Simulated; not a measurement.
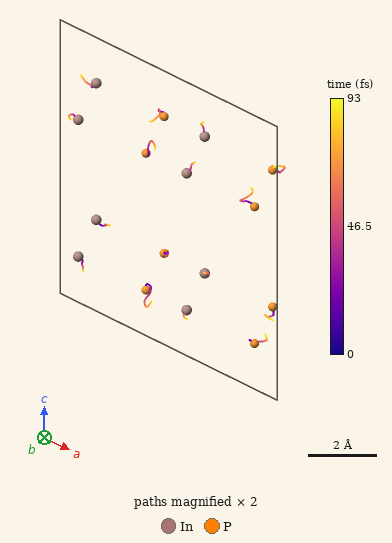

A Born-Oppenheimer molecular dynamics run of a 16-atom cell of InP (set up in P6_3mc), 93 fs long. Lines trace each atom's path, coloured by time; spheres stand at the starting positions. The excursions are magnified 2 times. Seen along the b axis in the simulation cell.

Theory: DFT PBE, scalar-relativistic, plane waves, PAW. Settings: plane-wave cutoff 420 eV; k-point mesh 2 × 2 × 2; Fermi-Dirac smearing 0.0689 eV; volume 1.02 times that of the reference cell; Langevin thermostat and barostat (NPT); set temperature 800 K; time step 3 fs; friction 0.02 per fs; target pressure 0 GPa.

Input
```yaml
crystal:
  lattice:
    - [2.0978574197, -3.6335956381, -6.8852893376]
    - [2.0978574197, -3.6335956381, 6.8852893376]
    - [-8.3914296791, 1.0e-10, 0.0]
  atoms:
    - { symbol: In, position: [0.0832352083, 0.5834314583, 0.1666666667] }
    - { symbol: In, position: [0.5832352083, 0.0834314583, 0.1666666667] }
    - { symbol: In, position: [0.0832352083, 0.5834314583, 0.6666666667] }
    - { symbol: In, position: [0.5832352083, 0.0834314583, 0.6666666667] }
    - { symbol: In, position: [0.1665685417, 0.1667647917, 0.3333333333] }
    - { symbol: In, position: [0.6665685417, 0.6667647917, 0.3333333333] }
    - { symbol: In, position: [0.1665685417, 0.1667647917, 0.8333333333] }
    - { symbol: In, position: [0.6665685417, 0.6667647917, 0.8333333333] }
    - { symbol: P, position: [0.8959309583, 0.7707357083, 0.1666666667] }
    - { symbol: P, position: [0.3959309583, 0.2707357083, 0.1666666667] }
    - { symbol: P, position: [0.8959309583, 0.7707357083, 0.6666666667] }
    - { symbol: P, position: [0.3959309583, 0.2707357083, 0.6666666667] }
    - { symbol: P, position: [0.9792642917, 0.3540690417, 0.3333333333] }
    - { symbol: P, position: [0.4792642917, 0.8540690417, 0.3333333333] }
    - { symbol: P, position: [0.9792642917, 0.3540690417, 0.8333333333] }
    - { symbol: P, position: [0.4792642917, 0.8540690417, 0.8333333333] }
basis:
  ecutwfc: 420
kpoints:
  mp_grid: { grid: [2, 2, 2], shift: [0.5, 0.5, 0.5] }
hamiltonian:
  xc: pbe
scf:
  occupations: { method: fermi_dirac, width: 0.0689 }
  lower_state_search: "off"
  convergence: { dr2_threshold: 1.0e-07 }
output:
  forces: true
  stress: true
md:
  timestep: 3.0
  n_steps: 31
  ensemble: npt_langevin
  temperature: 800.0
  initial_velocities: maxwell_boltzmann
  seed: 81477
  friction: 0.02
  pressure: 0.0
```

Command:
```bash
dft run input.yaml --threads 4 --pin off --max-ram 5120MiB --backend cpu --events-out ev --progress --plain --runs-dir out
```

Q: Describe the motion.

A: In the second half of the run the atoms are, in the root-mean-square, this far from where they began (common drift taken out): P 0.20 Å, In 0.20 Å. The run lasts only 93 fs, too short to tell vibration from diffusion. The conserved quantity stays between −0.0034 and 0.27 meV per atom of its start. A straight-line fit has a slope that amounts to −0.066 meV per atom over 93 fs (under 0.1 % of the mean kinetic energy), and the ripple about it is 0.7 % of the kinetic energy's fluctuation. With a drift under 2 % and a ripple under 7 %, the integration is accurate.

The PBE dynamics run behind this (16 atoms in its input) took 76 s of wall time on 4 threads (processor not recorded). The program was a development build.
